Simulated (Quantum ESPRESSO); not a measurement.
**AlRu: 7 runs along one coordinate**

System: AlRu (Pm-3m, 2 atoms in the cell).
Method: Kohn-Sham DFT of a periodic cell, PBEsol, GBRV 1.5 PBEsol, no spin polarisation (Quantum ESPRESSO 7.5).

The 7 runs differ only in the geometry, by an even scaling of the cell at fixed fractional positions. The structure derives from an entry of the Crystallography Open Database.

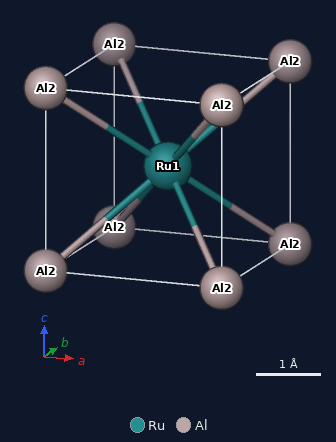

Figure 1. The structure of run 4 (ball-and-stick view of the cell of the calculation, seen slightly off an axis; atoms are numbered from 1 in the order of the input). An atom can appear more than once, as a periodic image.

**The input of run 4**
```
&CONTROL
  calculation = 'scf'
  prefix = 'pwscf'
  outdir = './tmp'
  pseudo_dir = './pseudo'
  tprnfor = .true.
  tstress = .true.
  disk_io = 'low'
/
&SYSTEM
  ibrav = 0
  nat = 2
  ntyp = 2
  ecutwfc = 45
  ecutrho = 360
  nbnd = 16
  occupations = 'smearing'
  smearing = 'fd'
  degauss = 0.00367493
/
&ELECTRONS
  conv_thr = 4d-10
  electron_maxstep = 120
  mixing_beta = 0.5
/
ATOMIC_SPECIES
Ru   101.0700 ru_pbesol_v1.2.uspp.F.UPF
Al    26.9815 al_pbesol_v1.uspp.F.UPF
CELL_PARAMETERS angstrom
   2.9916000000    0.0000000000    0.0000000000
   0.0000000000    2.9916000000    0.0000000000
   0.0000000000    0.0000000000    2.9916000000
ATOMIC_POSITIONS crystal
Ru     0.5000000000    0.5000000000    0.5000000000
Al     0.0000000000    0.0000000000    0.0000000000
K_POINTS automatic
9 9 9 0 0 0
```

**File pp_density.in of run 4**
```
&INPUTPP
  prefix = 'pwscf'
  outdir = './tmp'
  filplot = 'density.dat'
  plot_num = 0
/
&PLOT
  nfile = 1
  filepp(1) = 'density.dat'
  iflag = 3
  output_format = 6
  fileout = 'density.cube'
/
```

**File pp_potential.in of run 4**
```
&INPUTPP
  prefix = 'pwscf'
  outdir = './tmp'
  filplot = 'potential.dat'
  plot_num = 11
/
&PLOT
  nfile = 1
  filepp(1) = 'potential.dat'
  iflag = 3
  output_format = 6
  fileout = 'potential.cube'
/
```

Command:
```bash
OMP_NUM_THREADS=1 mpirun -n 2 pw.x -nk 2 -in pw.in > pw.out
OMP_NUM_THREADS=1 mpirun -n 1 pp.x -in pp_density.in > pp_density.out
OMP_NUM_THREADS=1 mpirun -n 1 pp.x -in pp_potential.in > pp_potential.out
```

Lattice vectors (Å) and fractional positions of run 4:
```
   2.991600    0.000000    0.000000
   0.000000    2.991600    0.000000
   0.000000    0.000000    2.991600
Ru  0.500000  0.500000  0.500000
Al  0.000000  0.000000  0.000000
```

Run 3 has the same physical settings and fractional positions; its lattice vectors (Å) are:
```
   2.971522    0.000000    0.000000
   0.000000    2.971522    0.000000
   0.000000    0.000000    2.971522
```

**Results, with one run withheld**

| run | volume per atom (Å³) | free energy per atom, from the lowest run given (meV) | pressure (GPa) |
| --- | --- | --- | --- |
| 1 | 12.584 | 17.43 | 11.11 |
| 2 | 12.851 | 3.38 | 5.72 |
| 3 | 13.119 | ? | ? |
| 4 | 13.387 | 0.00 | −3.45 |
| 5 | 13.655 | 8.99 | −7.33 |
| 6 | 13.922 | 24.14 | −10.81 |
| 7 | 14.190 | 44.78 | −13.92 |

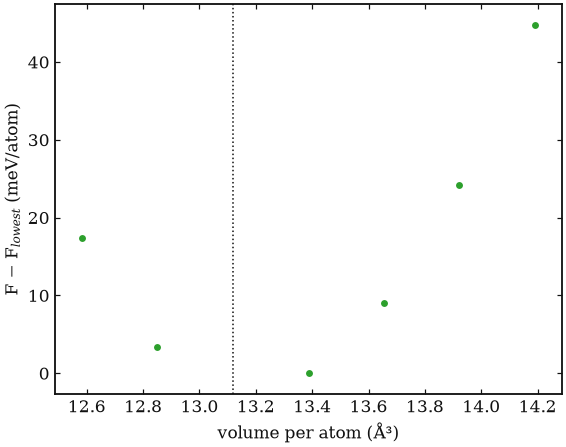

Figure 2. Free energy per atom of the runs given; the dotted line marks run 3.

Estimate the energy of run 3 from the others.

A cubic polynomial in V^(−2/3) (the Birch–Murnaghan form), fitted to the 6 runs given, misses them by at most 0.02 meV per atom. With x = V^(−2/3) − 0.17715 Å⁻², it reads F = 0.5499 − 2688.2 x + 6.2922e+05 x² + 8.1172e+05 x³ (meV per atom). At run 3 it gives −2.16 meV per atom, and the run itself gives −2.14. The slope of the fit gives a pressure −dF/dV of 0.93 GPa there, and the run prints 0.88 GPa. The two needn't agree exactly: the fit is approximate, and the printed stress carries an error of its own. The fit has its minimum at 13.174 Å³ per atom, where V d²F/dV² gives 220 GPa: the bulk modulus at this level, since symmetry fixes the shape and the positions.

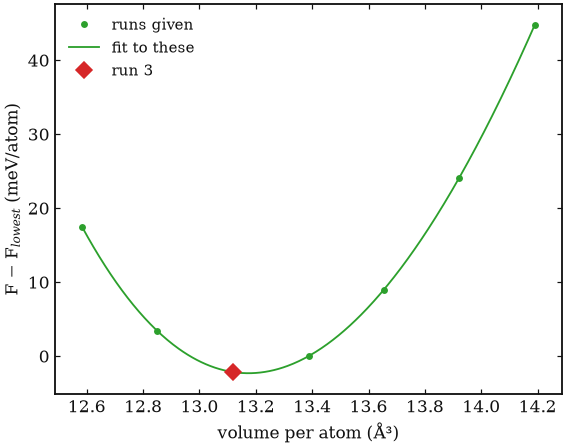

Figure 3. The fit and the withheld run.

**Some lines of the output (run 3)**
```
[...]
     total energy              =    -200.06095228 Ry
     total energy              =    -200.65080369 Ry
     total energy              =    -200.99746108 Ry
     total energy              =    -200.99890474 Ry
     total energy              =    -201.00273850 Ry
     total energy              =    -201.00263788 Ry
     total energy              =    -201.00271125 Ry
     total energy              =    -201.00271087 Ry
     total energy              =    -201.00271113 Ry
     the Fermi energy is    16.4025 ev
!    total energy              =    -201.00271113 Ry
     The total energy is F=E-TS. E is the sum of the following terms:
     Computing stress (Cartesian axis) and pressure
          total   stress  (Ry/bohr**3)                   (kbar)     P=        8.78
```

Notes on the run: negative rho.

Run times: 7 timed runs behind this (PBEsol single point; inputs of 2 atoms) needed 5.5 to 8 s of wall time each (median 5.7 s), on 2 MPI ranks of Arm Neoverse V1. The hosts were shared with other jobs.
